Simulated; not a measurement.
System: TiSi₂, space group Fddd (No. 70).

The given structure:
```
CELL_PARAMETERS angstrom
0.00000 4.09106 4.24805
2.38088 0.00000 4.24805
2.38088 4.09106 0.00000
ATOMIC_POSITIONS crystal
Ti 0.75000 0.75000 0.75000
Ti 0.50000 0.50000 0.50000
Si 0.08617 0.41383 0.08617
Si 0.41383 0.08617 0.41383
Si 0.16383 0.83617 0.16383
Si 0.83617 0.16383 0.83617
```

Calculation: homogeneous strain of a crystal along one Voigt pattern with engineering shear, fractional coordinates fixed, by plane-wave density functional theory with PAW datasets, free energies less that of the undisturbed cell; scalar-relativistic. Level: PBEsol, no spin polarisation.

- wave cutoff: 420 eV
- k mesh: 14×14×14
- occupations: Gaussian
- smearing width: 0.15 eV
- k shift: (0, 0, 0) (mesh steps)
- start: relaxed
- strain pattern: (1, 1, 0, 0, 0, 0) (xx yy zz yz xz xy with engineering shear)

Predict the energy change and tensile stress summed over the strain pattern against strain. The strain takes the values −0.020, −0.010, 0.000, 0.005, 0.015.

The energy rises on both sides of the starting structure, which is therefore the lowest of these points. The energy change is 13.03 meV/atom at strain −0.020 and 7.18 meV/atom at 0.015; the lowest computed point is at strain 0.000 (0.00 meV/atom). The tensile stress summed over the strain pattern rises from −16.3 GPa at strain −0.020 to 10.4 GPa at 0.015, and changes sign near 0.000.

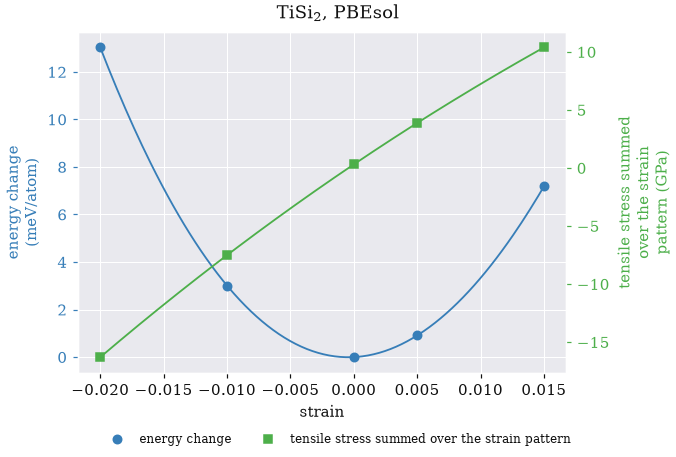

Cost: 5 of the runs behind this (PBEsol single point; inputs of 6 atoms) needed 17 to 66 s of wall time each (median 48 s), on 1 to 2 threads of Arm Neoverse V2 or Intel Xeon 6975P-C (Granite Rapids). Launch command of the longest: `dft run input.yaml --threads 1 --pin off --max-ram 2560MiB --backend cpu --events-out ev --progress --plain --runs-dir out`. The hosts were shared with other jobs. The program was a development build.
